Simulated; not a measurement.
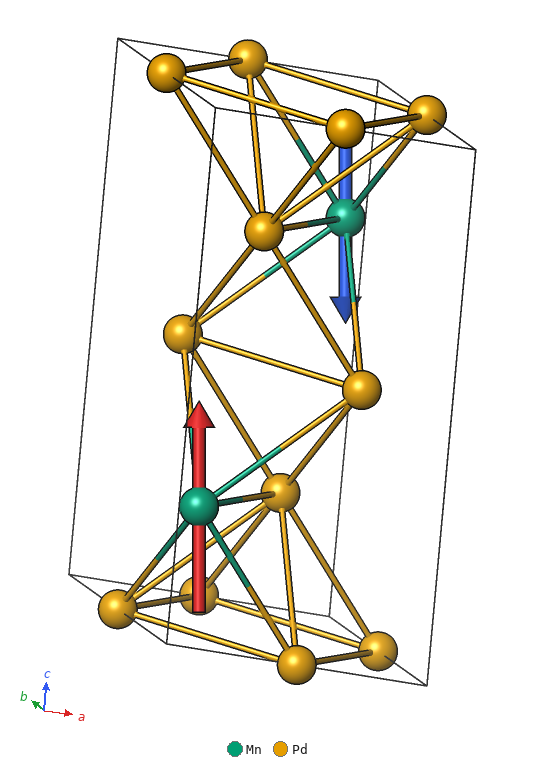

This ball-and-stick model is shown slightly off an axis. The lines enclose the cell (the run's own, in a reduced setting); boundary atoms appear with their images. Arrows are the site magnetic moments above 0.25 μB; longer means larger, and red and blue are up and down (without spin-orbit coupling the axis itself is arbitrary).

This is the state reached for MnPd$_{3}$. Computational set-up: unnamed code, DFT LDA, scalar-relativistic, plane waves, PAW, a kinetic-energy cutoff of 420 eV, k-points about 0.16 Å⁻¹ apart, Gaussian smearing of 0.1 eV, collinear spins.

Question: Classify the order and state the moments.

Answer: Antiferromagnetic (within this cell). Site moments: 1 Mn +3.8 μB and 1 Mn −3.8 μB. The net spin moment of the whole cell is 0.0 μB.

The cell started as a structure as deposited in the Crystallography Open Database. Earlier steps of the study may have refined or changed the cell and positions. The program was used for an electronic-structure calculation on it.

At this level of theory the cell isn't at rest (stretched, at -14 GPa), so its distances can differ from those at equilibrium, the more so the softer the solid, and its magnetic state may change on relaxation.

Cost: the LDA single point behind this (8 atoms in its input) took 11 min of wall time on 4 threads of Arm Neoverse V1, with a peak memory of 3.5 GiB. The command was `dft run input.yaml --threads 4 --pin off --max-ram 8192MiB --backend cpu --events-out ev --progress --plain --runs-dir out`. The host was shared, and the program was a development build.
